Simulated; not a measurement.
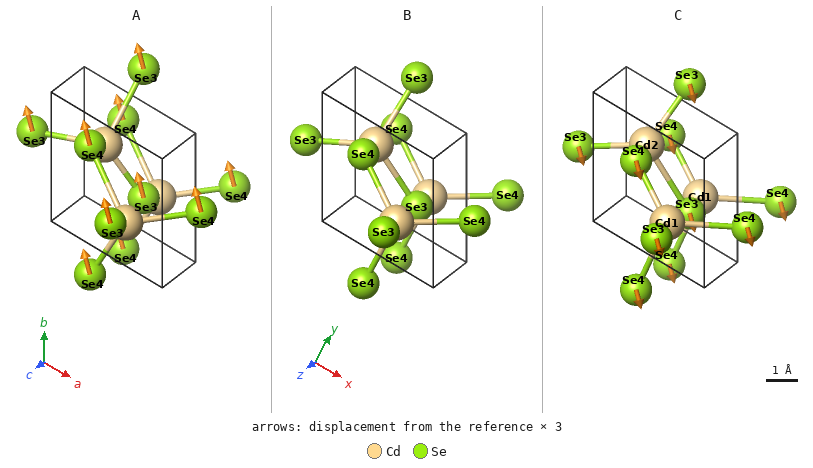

Frames of a one-coordinate scan of solid CdSe (P6_3mc). Style: ball-and-stick. Shown: the cell of the calculation, along the c axis, with a slight tilt. Orange arrows: displacements from the reference.

These are results of DFT r2SCAN, scalar-relativistic, plane waves, PAW, not measurements. Settings: plane-wave cutoff 500 eV; k-point mesh 6 × 6 × 4; occupations gaussian; smearing width 0.05 eV; no spin polarisation. Energies (free energies at the smearing named) are counted from the cell as listed in its source, which wasn't relaxed.

**Which coordinate changes from frame to frame?**

The whole Se sublattice is shifted rigidly, along Cartesian [1 -1 0], all else fixed. In the frames the displacement is −0.30 Å (A), 0.00 Å (B), 0.225 Å (C). Their energies are 485 meV/cell, 0 meV/cell, 266 meV/cell.

Time and hardware: 8 of the runs behind this (r2SCAN single point) took 23 to 96 s of wall time each (median 85 s), on one thread of Arm Neoverse V2 or Intel Xeon Platinum 8259CL (Skylake/Cascade Lake). Shared hosts; development build.
